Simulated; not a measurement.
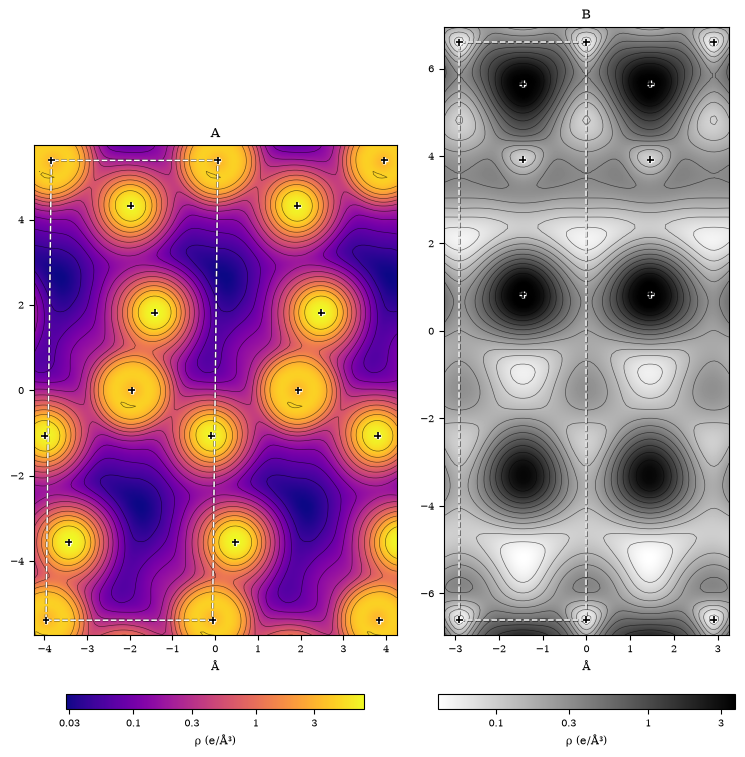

The valence electron density of 2 systems, each on a plane through atoms (crosses mark nuclei in the plane).

All numbers below come from an electronic-structure code, DFT PBEsol, scalar-relativistic, plane waves, PAW.

System 1: Ta₂O₅, the (011̄) plane of the calculation cell. Space group C2; a cell that goes back to a database of computed crystals (as listed there, or changed since), not necessarily the ambient phase.

```yaml
crystal:
  lattice:
    - [-2.96215, 2.53804, -0.01669]
    - [-2.96215, -2.53804, -0.01669]
    - [0.56667, 0.00000, 10.20793]
  atoms:
    - { symbol: Ta, position: [0.91491, 0.99515, 0.14612] }
    - { symbol: Ta, position: [0.41491, 0.49515, 0.64612] }
    - { symbol: Ta, position: [0.50485, 0.58509, 0.35388] }
    - { symbol: Ta, position: [0.00485, 0.08509, 0.85388] }
    - { symbol: O, position: [0.69255, 0.10158, 0.32574] }
    - { symbol: O, position: [0.19255, 0.60158, 0.82574] }
    - { symbol: O, position: [0.23689, 0.36621, 0.47816] }
    - { symbol: O, position: [0.73689, 0.86621, 0.97816] }
    - { symbol: O, position: [0.97760, 0.52240, 0.25000] }
    - { symbol: O, position: [0.47760, 0.02240, 0.75000] }
    - { symbol: O, position: [0.13379, 0.26311, 0.02184] }
    - { symbol: O, position: [0.63379, 0.76311, 0.52184] }
    - { symbol: O, position: [0.39842, 0.80745, 0.17426] }
    - { symbol: O, position: [0.89842, 0.30745, 0.67426] }
```

System 2: Si₃N₄, the (110) plane of the conventional cell. Space group P6₃/m.

```
Si N
1.0
     7.62415    0.00000    0.00000
    -3.81208    6.60271    0.00000
     0.00000    0.00000    2.91038
Si N
6 8
Direct
  0.76757 0.17394 0.24891
  0.59363 0.76757 0.74891
  0.82606 0.59363 0.24891
  0.23243 0.82606 0.74891
  0.40637 0.23243 0.24891
  0.17394 0.40637 0.74891
  0.02963 0.33000 0.24891
  0.69963 0.02963 0.74891
  0.67000 0.69963 0.24891
  0.97037 0.67000 0.74891
  0.30037 0.97037 0.24891
  0.33000 0.30037 0.74891
  0.66667 0.33333 0.24891
  0.33333 0.66667 0.74891
```

### Which map belongs to which system?

Panel A is system 1, Ta₂O₅: the plane holds Ta and O. Ta–O (1.90 Å): the density is about 1.2 e/Å³ at the midpoint. Panel B is system 2, Si₃N₄: the plane holds Si and N. Si–N (1.74 Å): the density is about 1.1 e/Å³ at the midpoint.

Wall-clock times with 14 atoms in the input: PBEsol single point, 23 s on 2 threads of Intel Xeon Platinum 8488C (Sapphire Rapids); PBEsol cell relaxation, 23 s on 4 threads of Intel Xeon 6975P-C (Granite Rapids). Launch command of the longer: `dft run input.yaml --threads 4 --pin off --max-ram 12288MiB --backend cpu --events-out ev --progress --plain --runs-dir out`. The times give a sense of scale, and aren't a controlled comparison. The hosts were shared, so the times are rough. The program was a development build.
